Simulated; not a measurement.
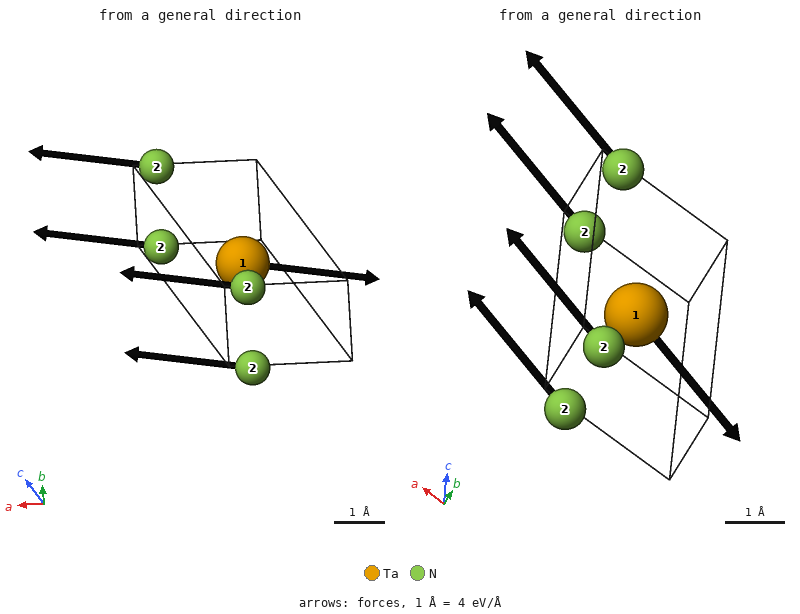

Crystal structure, spheres-only style, seen from two general directions. The edges of the simulation cell are marked. The arrows are the computed forces on the atoms.

System: TaN. Method used: unnamed code, DFT PBE, scalar-relativistic, plane waves, PAW. It ran with a kinetic-energy cutoff of 420 eV, k-mesh 18×18×18, Gaussian smearing of 0.02 eV, no spin polarisation.

Question: Could this be the end point of a relaxation?

Answer: No. The atoms still feel forces of up to about 9.2 eV/Å, far above a usual threshold of 0.01 to 0.03 eV/Å.

Question: Which atom has the biggest force on it?

Answer: Ta1 and N2, about 9.2 eV/Å.

Its origin is a structure as deposited in the Crystallography Open Database. The cell was then strained or its atoms displaced on purpose. It was run through an electronic-structure code as a DFT input.

Cost: the PBE single point behind this (2 atoms in its input) took 96 s of wall time on one thread of Intel Xeon at 2.5 GHz (Skylake/Cascade Lake), with a peak memory of 0.8 GiB. The host was shared, and the program was a development build.
